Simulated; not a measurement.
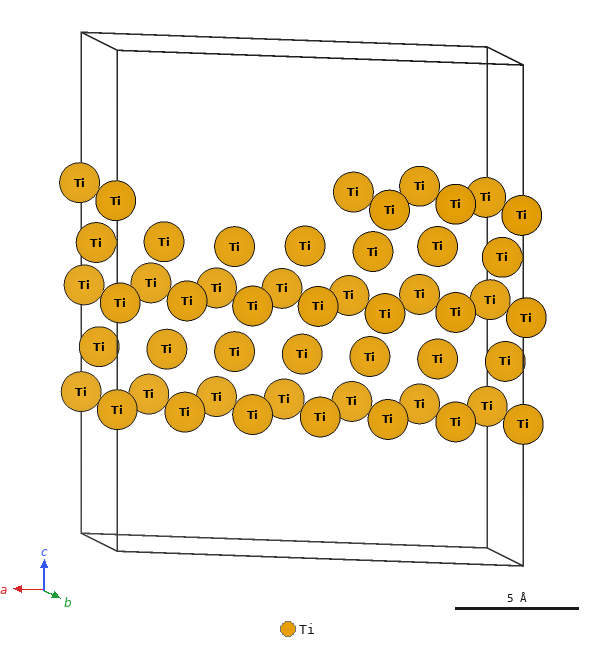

The crystal in a spheres-only representation, seen from a general direction. The wireframe shows the simulation cell.

The element is titanium. The cell holds 27 atoms.

The structure comes from a measured structure from the Crystallography Open Database, from which, or from its relaxed cell, a slab was cut. The atomic positions were relaxed with the program, DFT PBEsol, scalar-relativistic, plane waves, PAW, with some atoms or coordinates held.
